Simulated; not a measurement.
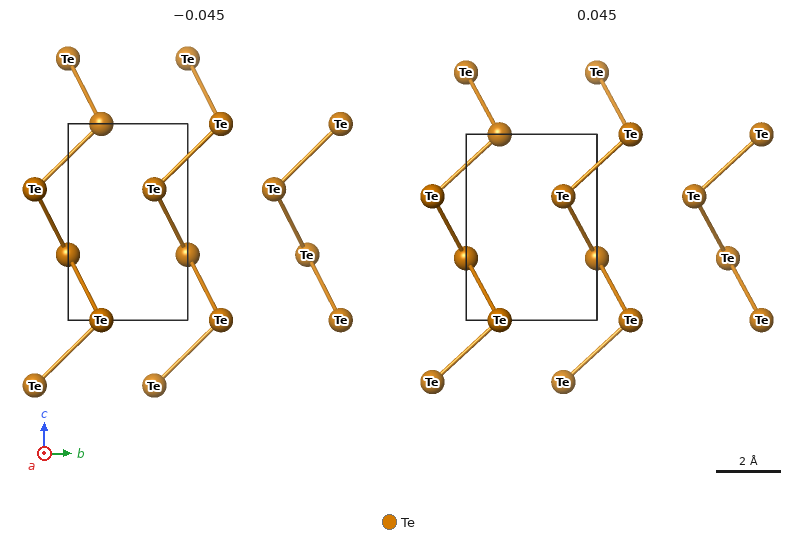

A crystal of Te (set up in P3_121), under biaxial strain in the a–b plane (c and atoms relaxed), with energies (extrapolated to zero smearing) counted from the relaxed crystal, which is the row at zero. The picture shows the first and the last member. The picture is a ball-and-stick view of the cell of the calculation, repeated 1 × 2 × 1 with one cell outlined, seen along the a axis.

Computed with an electronic-structure code: DFT PBE, scalar-relativistic, plane waves, PAW. Settings: plane-wave cutoff 420 eV; k-point mesh 12 × 12 × 6; occupations gaussian; smearing width 0.01 eV; no spin polarisation; force threshold 0.008 eV/Å.

```json
{"strain": "−0.045", "energy (meV/atom)": "12.52", "a (Å)": "4.319", "c (Å)": "6.133"}
{"strain": "−0.03", "energy (meV/atom)": "5.13", "a (Å)": "4.387", "c (Å)": "6.068"}
{"strain": "−0.015", "energy (meV/atom)": "?", "a (Å)": "?", "c (Å)": "?"}
{"strain": "0.0", "energy (meV/atom)": "0.00", "a (Å)": "4.523", "c (Å)": "5.955"}
{"strain": "0.015", "energy (meV/atom)": "1.10", "a (Å)": "4.590", "c (Å)": "5.899"}
{"strain": "0.03", "energy (meV/atom)": "3.99", "a (Å)": "4.658", "c (Å)": "5.851"}
{"strain": "0.045", "energy (meV/atom)": "8.24", "a (Å)": "4.726", "c (Å)": "5.805"}
```

### One row is withheld. What does the calculation give there?

A parabola through three neighbouring rows (−0.045, −0.03, 0.0) gives, with Lagrange weights, (−0.3333)(12.52) + (1.0000)(5.13) + (0.3333)(0.00) = 0.96 meV/atom. The calculation gives 1.14 meV/atom (a = 4.455 Å, c = 6.009 Å). The estimate is 0.18 meV/atom too low. From the first member to the last: Te–Te 2.919 → 2.857 Å.

The whole series:

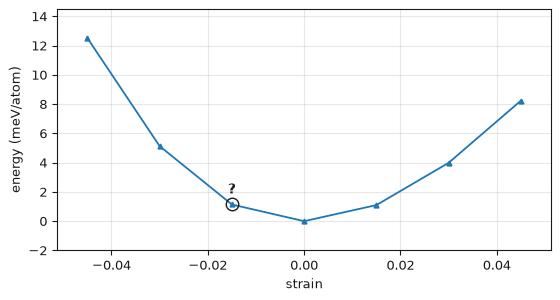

Whether another phase lies lower wasn't checked.

Wall-clock times with 3 atoms in the input, where recorded: PBE single point, 26 s; PBE cell relaxation (6 runs), 1.8 to 2.2 min each. They ran on one thread of Arm Neoverse V2. Launch command: `dft run input.yaml --threads 1 --pin off --max-ram 2560MiB --backend cpu --events-out ev --progress --plain --runs-dir out`. Each time covers all that its run computed. The hosts were shared, so the times are rough. The program was a development build.
